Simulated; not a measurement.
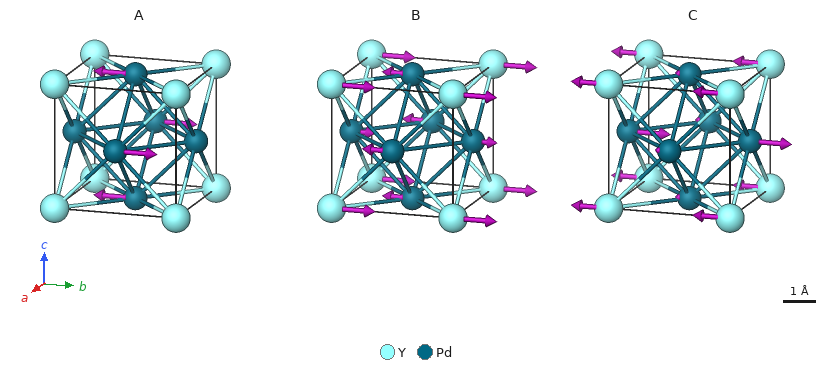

Modes of crystalline YPd₃ relaxed at 2 GPa, space group Pm-3m (No. 221), at the zone centre (one member of each degenerate set). The purple arrows are the displacements of the atoms (eigenvector over the root of the mass), of arbitrary overall length and sign. The picture is a ball-and-stick view of the cell of the calculation, seen slightly off an axis.

These are results of DFT PBEsol, scalar-relativistic, plane waves, PAW, not measurements.

The frequencies depend somewhat on the k-mesh and the smearing.

Q: Which are infrared-active and which Raman-active?

A: A is T₂u, silent by symmetry (neither infrared- nor Raman-active) (143 cm⁻¹). B is T₁u, infrared-active by symmetry (198 cm⁻¹). C is T₁u, infrared-active by symmetry (133 cm⁻¹). The crystal has a centre of inversion, so no mode is both. In a metal the free carriers screen the infrared response.

A run of the PBEsol phonon calculation behind this needed 4.3 min of wall time on one thread of Arm Neoverse V1, with a peak memory of 1.7 GiB. The host was shared, and the program was a development build.
